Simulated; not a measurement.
SiOs: several calculations on one system

Part 1: Relaxation

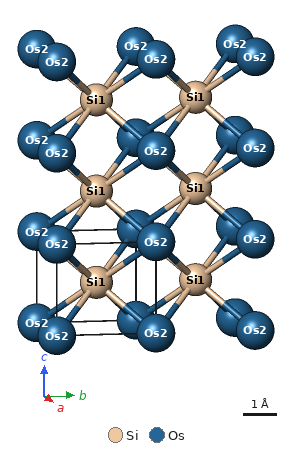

This is the input geometry for a relaxation of solid SiOs (set up in P4/mmm). Style: ball-and-stick. Shown: the cell of the calculation, repeated 1 × 2 × 3 with one cell outlined, from a free direction.

Case: biaxial strain in the a-b plane of +6.0 %; c and atoms relaxed.

The calculation used DFT r2SCAN, scalar-relativistic, plane waves, PAW.

Input
```yaml
crystal:
  lattice:
    - [3.1117786574, 0.0, 0.0]
    - [0.0, 3.1117786574, 0.0]
    - [0.0, 0.0, 2.8299571941]
  atoms:
    - { symbol: Si, position: [0.5, 0.5, 0.5] }
    - { symbol: Os, position: [0.0, 0.0, 0.0] }
basis:
  ecutwfc: 500
kpoints:
  mp_grid: { grid: [14, 14, 14] }
hamiltonian:
  xc: r2scan
scf:
  occupations: { method: gaussian, width: 0.1 }
output:
  forces: true
  stress: true
  eigenvalues: true
relax:
  adjacent_minimum: "off"
  f_tol: 0.008
  max_steps: 40
  cell: { stress_tol: 0.015, fix: [a, b, gamma] }
```

Question: Predict the outcome.

Answer: Over 2 accepted moves (4 points after the start) the energy falls by 3.0 meV per atom. All forces vanish by symmetry, so only the cell relaxes. Pressure: −18.86 GPa at the start and −21.65 GPa at the end. The line search rejected the trial step at point 1 of the run, counted from 0. At 1 point the geometry stayed and the basis and grid were re-selected for the new cell (energy shift of 0.1 meV per atom at most each time). No atom moves by more than 0.005 Å relative to the cell. The drawn cell changes as follows: a = b unchanged at 3.112 Å, c 2.830 → 2.861 Å (+1.1 %); the volume changes by +1.1 %. Among the contacts that change: Os2–Os2 2.830 → 2.861 Å, Si1–Os2 2.616 → 2.625 Å. The space group stays P4/mmm (No. 123).

After the run, drawn alike:

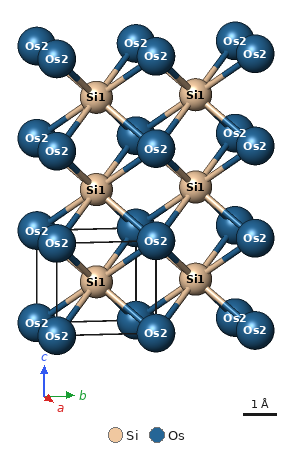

Part 2: Relaxation

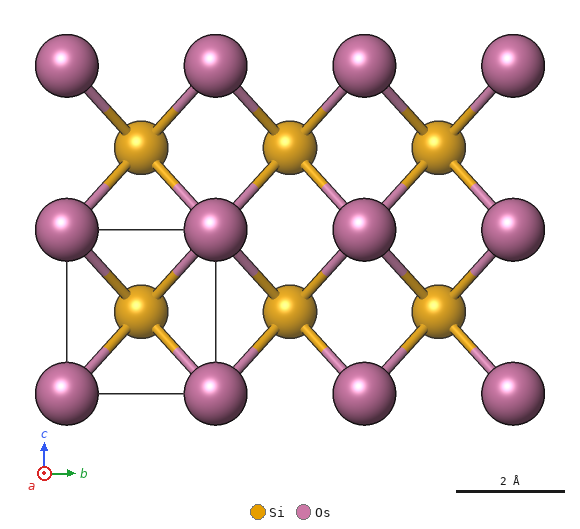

This is the input geometry for a relaxation of a crystal of SiOs (set up in P4/mmm). Style: ball-and-stick. Shown: the cell of the calculation, repeated 1 × 3 × 2 with one cell outlined, along the a axis.

Case: biaxial strain in the a-b plane of -6.0 %; c and atoms relaxed.

Computed with an electronic-structure code, DFT r2SCAN, scalar-relativistic, plane waves, PAW.

The input:
```yaml
crystal:
  lattice:
    - [2.7595018282, 0.0, 0.0]
    - [0.0, 2.7595018282, 0.0]
    - [0.0, 0.0, 3.0413232916]
  atoms:
    - { symbol: Si, position: [0.5, 0.5, 0.5] }
    - { symbol: Os, position: [0.0, 0.0, 0.0] }
basis:
  ecutwfc: 500
kpoints:
  mp_grid: { grid: [14, 14, 14] }
hamiltonian:
  xc: r2scan
scf:
  occupations: { method: gaussian, width: 0.1 }
output:
  forces: true
  stress: true
  eigenvalues: true
relax:
  adjacent_minimum: "off"
  f_tol: 0.008
  max_steps: 40
  cell: { stress_tol: 0.015, fix: [a, b, gamma] }
```

Where does the relaxation end?

Answer. The energy falls by 3.4 meV per atom in 3 accepted moves (4 points after the start). All forces vanish by symmetry, so only the cell relaxes. The pressure goes from 36.82 to 30.26 GPa. The SCF was repeated once at an unchanged geometry on a basis and grid sized afresh for the cell, which shifted the energy by 0.1 meV per atom at most. No atom moves by more than 0.005 Å relative to the cell. The volume changes by +1.6 %, with a = b unchanged at 2.760 Å, c 3.041 → 3.090 Å (+1.6 %). Near-neighbour distances that change, for instance: Si1–Os2 2.474 → 2.489 Å. The space group stays P4/mmm (No. 123). The run took roughly 40 core-seconds on a shared host.

History of the run:

| step | E − E(0), meV/atom | pressure, GPa | volume, Å³/atom | note |
| --- | --- | --- | --- | --- |
| 0 | 0.00 | 36.82 | 11.580 |  |
| 1 | -3.29 | 31.11 | 11.740 |  |
| 2 | -3.34 | 30.44 | 11.760 |  |
| 3 | -3.34 | 30.25 | 11.765 |  |
| 4 | -3.42 | 30.26 | 11.765 | same geometry, new basis |

The end point in the same view:

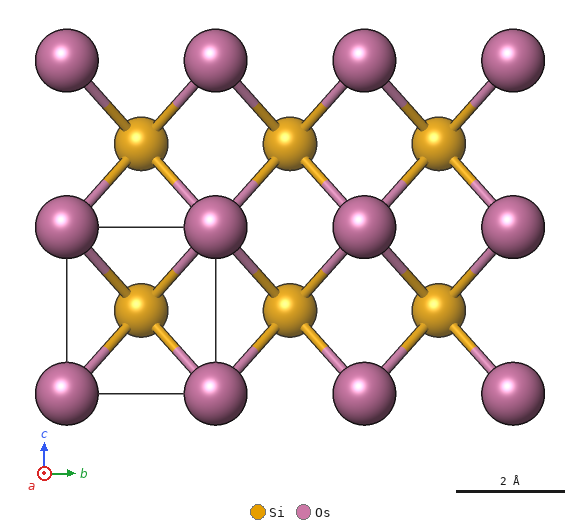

Part 3: A change

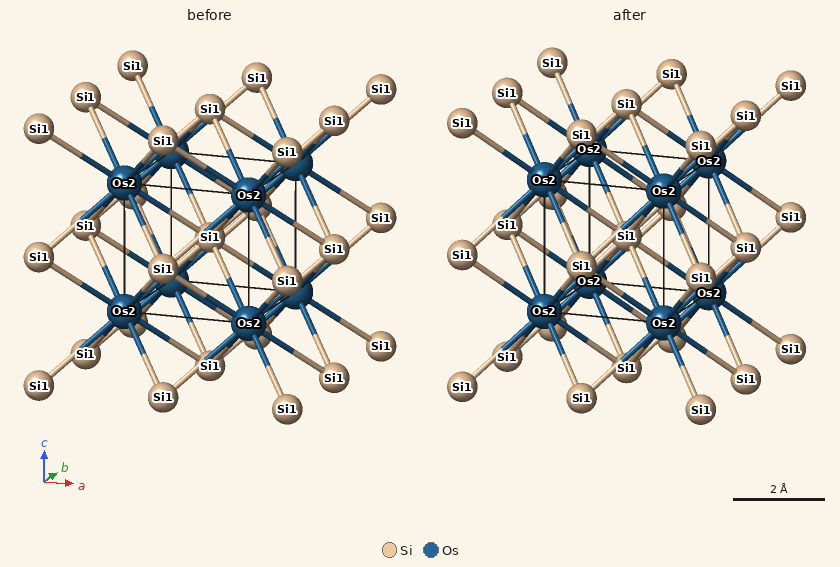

Left: a crystal of SiOs (set up in Pm-3m). Right: the same structure after one change, at the same scale. A ball-and-stick model of the cell of the calculation, seen slightly off an axis.

Method: DFT r2SCAN, scalar-relativistic, plane waves, PAW. Settings: plane-wave cutoff 500 eV; k-point mesh 14 × 14 × 14; occupations gaussian; smearing width 0.1 eV; no spin polarisation.

Which change leads from the left to the right?

Biaxial strain in the a–b plane, −4.0 %, is applied. The c axis and the atoms are relaxed.

How do the computed properties respond?

It costs 95.9 meV per atom. The pressure goes from 0.0 to 21.3 GPa. The principal stresses (compression positive) are 0.0 GPa along c and 32.0 GPa across it. The volume changes by −5.4 %, with a = b 2.936 → 2.818 Å (−4.0 %), c 2.936 → 3.013 Å (+2.6 %). No atom moves by more than 0.005 Å relative to the cell. Some distances before and after: Os–Si 2.542 → 2.498 Å. The space group (tolerance 0.01 Å) goes from Pm-3m (No. 221) to P4/mmm (No. 123).

Part 4: Series

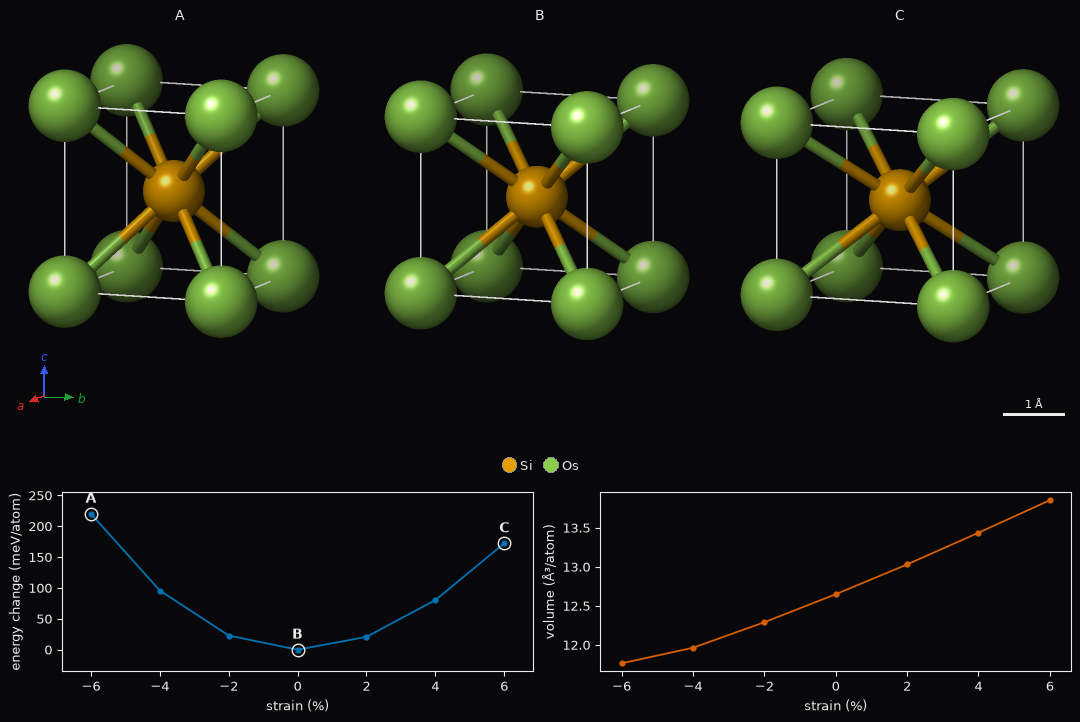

Members of a series of calculations on crystalline SiOs (set up in Pm-3m), marked on the first curve. A ball-and-stick model of the cell of the calculation, seen slightly off an axis.

Theory: DFT r2SCAN, scalar-relativistic, plane waves, PAW. Settings: plane-wave cutoff 500 eV; k-point mesh 14 × 14 × 14; occupations gaussian; smearing width 0.1 eV; no spin polarisation.

Q: Which kind of strain is it, and how does the structure respond?

A: Biaxial strain in the a–b plane, c and atoms relaxed. A (strain −6.0 %): energy change 220 meV/atom, volume 11.77 Å³ per atom. B (strain 0.0 %): energy change 0.0 meV/atom, volume 12.65 Å³ per atom. C (strain 6.0 %): energy change 172 meV/atom, volume 13.85 Å³ per atom. The rest compares A with C. The drawn cell changes as follows: a = b 2.760 → 3.112 Å (+12.8 %), c 3.090 → 2.861 Å (−7.4 %); the volume changes by +17.8 %. Some distances before and after: Os–Si 2.489 → 2.625 Å.
